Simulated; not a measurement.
## GaSe: a changed input and its effect

System: GaSe (8 atoms in the cell).
Method of run 1: DFT PBE+D3(BJ), scalar-relativistic, plane waves, PAW, no spin polarisation.

The structure derives from an entry of the Crystallography Open Database. Text and figures count atoms from 1; the logs count them from 0 in places.

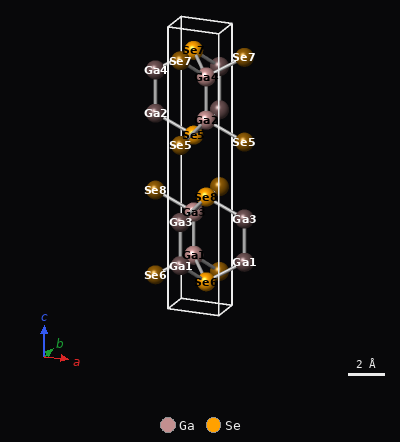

Figure 1. The starting structure (ball-and-stick view of the cell of the calculation, seen slightly off an axis; neighbours outside the cell are drawn fainter; atoms are numbered from 1 in the order of the input). Near neighbours in the crystal (not all of them lie inside the picture): Ga has 1 Ga at 2.44 Å and 3 Se at 2.48 Å; Se has 3 Ga at 2.48 Å.

## The input, run 1
```yaml
crystal:
  lattice:
    - [3.7726577402, 0.0, 0.0]
    - [-1.8863288701, 3.2672174428, 0.0]
    - [0.0, 0.0, 15.9353560503]
  atoms:
    - { symbol: Ga, position: [0.3333333333, 0.6666666667, 0.1733701506] }
    - { symbol: Ga, position: [0.6666666667, 0.3333333333, 0.6733701506] }
    - { symbol: Ga, position: [0.3333333333, 0.6666666667, 0.3266298494] }
    - { symbol: Ga, position: [0.6666666667, 0.3333333333, 0.8266298494] }
    - { symbol: Se, position: [0.3333333333, 0.6666666667, 0.5995879961] }
    - { symbol: Se, position: [0.6666666667, 0.3333333333, 0.0995879961] }
    - { symbol: Se, position: [0.3333333333, 0.6666666667, 0.9004120039] }
    - { symbol: Se, position: [0.6666666667, 0.3333333333, 0.4004120039] }
basis:
  ecutwfc: 420
kpoints:
  mp_grid: { grid: [12, 12, 2] }
hamiltonian:
  xc: pbe
  dispersion: d3bj
scf:
  occupations: { method: gaussian, width: 0.02 }
output:
  forces: true
  stress: true
  eigenvalues: true
  write_density: true
  write_potential: true
  elf: true
  volumetric_format: npy
relax:
  adjacent_minimum: "off"
  f_tol: 0.005
  max_steps: 80
  cell: { stress_tol: 0.05 }
```

Command:
```bash
dft run input.yaml --threads 1 --pin off --max-ram 2560MiB --backend cpu --events-out ev --progress --plain --runs-dir out
```

Hardware: 1 thread of AMD EPYC (Zen 5), 64 GiB of memory available, shared host.

## Output, shortened to warnings, some set-up lines, iterations and results (run 1)
```
Basis set: ecut = 420 eV, 3869 PW (Γ), exchange–correlation on 54×54×216 points (8 copies of the dense FFT grid, shifted against one another)
Symmetry: 24 space group operations
k-points: 38 of 288
Initial density: superposition of atomic densities (neutral atoms: chi_scale 0, normalization atom), corrected by the library's trained network
[...]
SCF iter   1: F=—  HF=-37015.352656 eV  |F-HF|=—  |Δ(HF+E_count)|=         —  Δρ=1.48e-3  dr2=2.93e-3  ethr=1.77e-3  ⟨swp⟩=6.1  Hψ=9220  notcnv=0  defer=3
SCF iter   2: F=—  HF=-37015.349824 eV  |F-HF|=—  |Δ(HF+E_count)|=   2.83e-3  Δρ=8.58e-4  dr2=9.42e-4  ethr=2.53e-6  ⟨swp⟩=2.0  Hψ=5310  notcnv=0  defer=199
SCF iter   3: F=—  HF=-37015.349801 eV  |F-HF|=—  |Δ(HF+E_count)|=   2.25e-5  Δρ=3.94e-4  dr2=2.18e-4  ethr=8.12e-7  ⟨swp⟩=2.0  Hψ=3819  notcnv=0  defer=199
SCF iter   4: F=—  HF=-37015.349938 eV  |F-HF|=—  |Δ(HF+E_count)|=   1.37e-4  Δρ=1.22e-4  dr2=1.65e-5  ethr=1.88e-7  ⟨swp⟩=2.0  Hψ=3059  notcnv=0  defer=199
SCF iter   5: F=—  HF=-37015.349994 eV  |F-HF|=—  |Δ(HF+E_count)|=   5.63e-5  Δρ=3.15e-5  dr2=2.88e-6  ethr=1.42e-8  ⟨swp⟩=2.0  Hψ=4579  notcnv=0  defer=199
[... 24 lines ...]
SCF iter   4: F=—  HF=-37015.350145 eV  |F-HF|=—  |Δ(HF+E_count)|=   1.34e-7  Δρ=4.07e-7  dr2=4.66e-10  ethr=1.00e-12  ⟨swp⟩=7.1  Hψ=14493  notcnv=0
SCF iter   5: F=—  HF=-37015.350145 eV  |F-HF|=—  |Δ(HF+E_count)|=   2.94e-9  Δρ=1.82e-7  dr2=1.60e-10  ethr=1.00e-12  ⟨swp⟩=2.0  Hψ=3070  notcnv=0
SCF iter   6: F=-37015.350145 eV  HF=-37015.350145 eV  |F-HF|=5.82e-11  |Δ(HF+E_count)|=  3.86e-10  Δρ=9.06e-8  dr2=3.16e-11  ethr=1.00e-12  ⟨swp⟩=5.7  Hψ=11632  notcnv=0
SCF 4 converged in 6 iterations: F = -37015.350145 eV  dr2 = 3.16e-11
relax step   4: F+E_penalty+E_count = -37015.35014546 eV  Δ(F+E_penalty+E_count) = -9.825e-6 eV  max|allowed force component| = 1.784e-3 eV/Å  Δτ_max = 0.0000 Å  P = +0.002 …
basis re-selected at this cell: Δ(F+E_penalty+E_count) = -9.825e-6 eV, ΔP = -0.000 GPa vs the last step (what re-selecting the basis moved, of the pressure what is left beyond the Pulay correction that the steps carried, after the strain that the cell walked since its last selection, with what the …
SCF converged after 6 iterations
Free energy (F): -37015.350145 eV
Harris-Foulkes:  -37015.350145 eV  (|F-HF|=5.82e-11)
Internal energy: -37015.350145 eV  (E = F + TS)
E sigma→0 (E₀):  -37015.350145 eV
Fermi energy:    7.787539 eV
--- Per-component energies (eV) ---
  E_band       = -1864.412835
  E_kinetic    = 935.801547
  E_local      = -18789.821891  (includes V_loc(G=0)·N_el)
  E_nonlocal   = -684.618250
  E_hartree    = 9032.776037
  E_xc         = -692.818928
  E_vxc        = -623.943507  (∫ρ·V_xc dr)
  E_paw        = -15599.516043  (= ΣΔE_a)
  E_vpaw       = -767.380355  (= ΣTr[D̂ρ^β])
  E_aug_tail   = -0.002782  (compensation charges beyond the density's cutoff)
  E_ewald      = -11214.826158
  E_disp       = -2.323678  (pairwise vdW)
  E_smearing   = -0.000000  (= −TS)
  E_closure    = -0.000000  (closes the sum)
  Σ components = -37015.350145   (vs F -37015.350145, Δ=0.00e0)
--- Forces (eV/Å), atoms counted from 1 ---
  atom   1  Ga    -0.00000000     0.00000000    -0.00178385
  atom   2  Ga     0.00000000    -0.00000000    -0.00178385
  atom   3  Ga     0.00000000     0.00000000     0.00178385
  atom   4  Ga     0.00000000    -0.00000000     0.00178385
  atom   5  Se     0.00000000     0.00000000    -0.00149038
  atom   6  Se     0.00000000    -0.00000000    -0.00149038
  atom   7  Se     0.00000000     0.00000000     0.00149038
  atom   8  Se     0.00000000    -0.00000000     0.00149038
  max |Σ_I F_I| component: 1.39e-17 eV/Å
--- Stress (GPa, compression-positive) ---
        0.001985      -0.000000       0.000000
        0.000000       0.001985       0.000000
        0.000000       0.000000       0.002975
  P = ⅓ Tr σ = 0.0023 GPa (0.023 kbar)
--- Relaxed structure (3 steps of the walk, 3 accepted, 1 SCFs on fresh bases) ---
  F+E_penalty+E_count = -37015.35014546 eV   max|allowed force component| = 1.784e-3 eV/Å   (the final SCF, on the basis selected at the relaxed cell)
  cell:  # Å, volume = 196.4559 Å³
    - [3.7693204008299808, 8.332990651377016e-35, 6.510148946388294e-34]
[...]
```

The input of run 2 differs as follows (lines with − go, lines with + come):
```diff
-  mp_grid: { grid: [12, 12, 2] }
+  mp_grid: { grid: [8, 8, 1] }
+  initial_density: { chi_scale: 0.0 }
-  write_density: true
-  write_potential: true
-  elf: true
-  volumetric_format: npy
```

What does this change do to the results?

The free energy of run 2 is 2.9 meV per atom higher, which comes mainly from the change of mesh; a solver setting shouldn't move a converged energy. The gap on the mesh goes from 0.87 to 0.91 eV. The volume per atom goes from 24.56 to 24.69 Å³. The SCF takes 40 iterations over all geometry steps against 26. The irreducible k-points go from 38 to 10. On the same kind of shared host run 2 took about 0.42 times as long. The two runs start from different initial densities, which also moves the count.

## Output, shortened to warnings, some set-up lines, iterations and results (run 2)
```
Basis set: ecut = 420 eV, 3869 PW (Γ), exchange–correlation on 54×54×216 points (8 copies of the dense FFT grid, shifted against one another)
Symmetry: 24 space group operations
k-points: 10 of 64
Initial density: superposition of atomic densities (chi_scale 0, normalization cell)
[...]
SCF iter   1: F=—  HF=-37015.778477 eV  |F-HF|=—  |Δ(HF+E_count)|=         —  Δρ=3.25e-2  dr2=2.13e0  ethr=3.10e-3  ⟨swp⟩=5.9  Hψ=2231  notcnv=0
SCF iter   2: F=—  HF=-37015.392874 eV  |F-HF|=—  |Δ(HF+E_count)|=   3.86e-1  Δρ=1.87e-2  dr2=5.67e-1  ethr=1.84e-3  ⟨swp⟩=2.9  Hψ=1197  notcnv=0  defer=74
SCF iter   3: F=—  HF=-37015.347329 eV  |F-HF|=—  |Δ(HF+E_count)|=   4.55e-2  Δρ=5.88e-3  dr2=9.66e-2  ethr=4.89e-4  ⟨swp⟩=2.2  Hψ=1054  notcnv=0  defer=74
SCF iter   4: F=—  HF=-37015.321122 eV  |F-HF|=—  |Δ(HF+E_count)|=   2.62e-2  Δρ=1.75e-3  dr2=7.45e-3  ethr=8.33e-5  ⟨swp⟩=2.2  Hψ=1054  notcnv=0  defer=74
SCF iter   5: F=—  HF=-37015.323675 eV  |F-HF|=—  |Δ(HF+E_count)|=   2.55e-3  Δρ=7.56e-4  dr2=1.20e-3  ethr=6.42e-6  ⟨swp⟩=2.0  Hψ=1052  notcnv=0  defer=74
[... 42 lines ...]
SCF iter   5: F=—  HF=-37015.326557 eV  |F-HF|=—  |Δ(HF+E_count)|=   4.02e-7  Δρ=1.01e-6  dr2=3.99e-9  ethr=1.56e-11  ⟨swp⟩=2.0  Hψ=1280  notcnv=0
SCF iter   6: F=—  HF=-37015.326557 eV  |F-HF|=—  |Δ(HF+E_count)|=   1.79e-8  Δρ=3.91e-7  dr2=5.35e-10  ethr=3.44e-12  ⟨swp⟩=2.5  Hψ=1106  notcnv=0
SCF iter   7: F=-37015.326557 eV  HF=-37015.326557 eV  |F-HF|=9.46e-11  |Δ(HF+E_count)|=  8.95e-10  Δρ=1.53e-7  dr2=4.77e-11  ethr=1.00e-12  ⟨swp⟩=3.0  Hψ=2875  notcnv=0
SCF 6 converged in 7 iterations: F = -37015.326557 eV  dr2 = 4.77e-11
relax step   6: F+E_penalty+E_count = -37015.32655742 eV  Δ(F+E_penalty+E_count) = -1.883e-4 eV  max|allowed force component| = 9.610e-4 eV/Å  Δτ_max = 0.0000 Å  P = -0.005 …
basis re-selected at this cell: Δ(F+E_penalty+E_count) = -1.883e-4 eV, ΔP = -0.000 GPa vs the last step (what re-selecting the basis moved, of the pressure what is left beyond the Pulay correction that the steps carried, after the strain that the cell walked since its last selection, with what the …
SCF converged after 7 iterations
Free energy (F): -37015.326557 eV
Harris-Foulkes:  -37015.326557 eV  (|F-HF|=9.46e-11)
Internal energy: -37015.326557 eV  (E = F + TS)
E sigma→0 (E₀):  -37015.326557 eV
Fermi energy:    7.711303 eV
--- Per-component energies (eV) ---
  E_band       = -1871.560627
  E_kinetic    = 935.858310
  E_local      = -18887.338618  (includes V_loc(G=0)·N_el)
  E_nonlocal   = -684.561147
  E_hartree    = 9077.977260
  E_xc         = -692.774054
  E_vxc        = -623.888349  (∫ρ·V_xc dr)
  E_paw        = -15599.640581  (= ΣΔE_a)
  E_vpaw       = -767.583122  (= ΣTr[D̂ρ^β])
  E_aug_tail   = -0.002781  (compensation charges beyond the density's cutoff)
  E_ewald      = -11162.534755
  E_disp       = -2.310192  (pairwise vdW)
  E_smearing   = -0.000000  (= −TS)
  E_closure    = -0.000000  (closes the sum)
  Σ components = -37015.326557   (vs F -37015.326557, Δ=0.00e0)
--- Forces (eV/Å), atoms counted from 1 ---
  atom   1  Ga     0.00000000     0.00000000    -0.00096102
  atom   2  Ga     0.00000000     0.00000000    -0.00096102
  atom   3  Ga    -0.00000000     0.00000000     0.00096102
  atom   4  Ga     0.00000000    -0.00000000     0.00096102
  atom   5  Se    -0.00000000    -0.00000000     0.00094586
  atom   6  Se     0.00000000    -0.00000000     0.00094586
  atom   7  Se     0.00000000    -0.00000000    -0.00094586
  atom   8  Se    -0.00000000     0.00000000    -0.00094586
  max |Σ_I F_I| component: 1.16e-17 eV/Å
--- Stress (GPa, compression-positive) ---
       -0.003424       0.000000       0.000000
       -0.000000      -0.003424      -0.000000
        0.000000      -0.000000      -0.008982
  P = ⅓ Tr σ = -0.0053 GPa (-0.053 kbar)
--- Relaxed structure (5 steps of the walk, 5 accepted, 1 SCFs on fresh bases) ---
  F+E_penalty+E_count = -37015.32655742 eV   max|allowed force component| = 9.610e-4 eV/Å   (the final SCF, on the basis selected at the relaxed cell)
  cell:  # Å, volume = 197.4816 Å³
    - [3.7679925329280186, -2.666557008440645e-33, 8.749640183945865e-34]
[...]
```

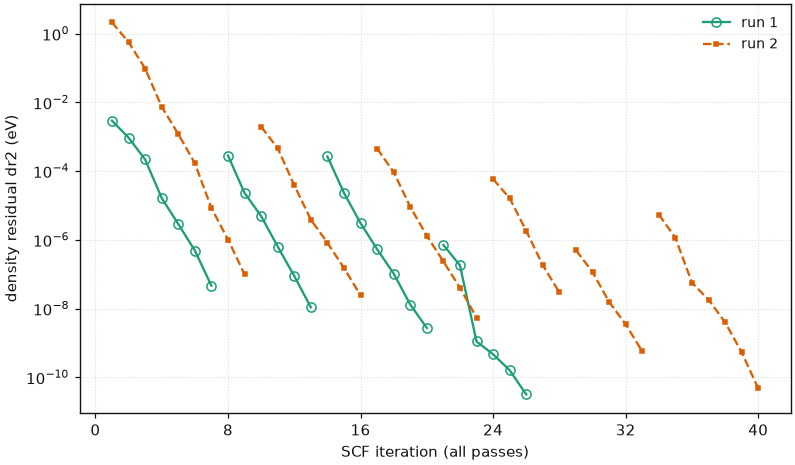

Figure 2. Convergence of the two runs: density residual dr2 against the SCF iteration. A break in a curve parts two SCF passes. Run 1 takes 26 iterations in all, and run 2 takes 40.

## The two runs side by side

| quantity | run 1 | run 2 |
| --- | --- | --- |
| outcome | converged | converged |
| free energy per atom (eV) | −4626.9188 | −4626.9158 |
| gap on the mesh (eV) | 0.87 | 0.91 |
| pressure (GPa) | 0.00 | −0.01 |
| volume per atom (Å³) | 24.56 | 24.69 |
| largest force (eV/Å) | 0.002 | 0.001 |
| SCF iterations | 26 | 40 |
| irreducible k-points | 38 | 10 |
| wall time (shared host) | 38 s | 16 s |

For run 2: These settings are looser than, or depart from, a standard set-up, so the numbers are not reference values for this system.
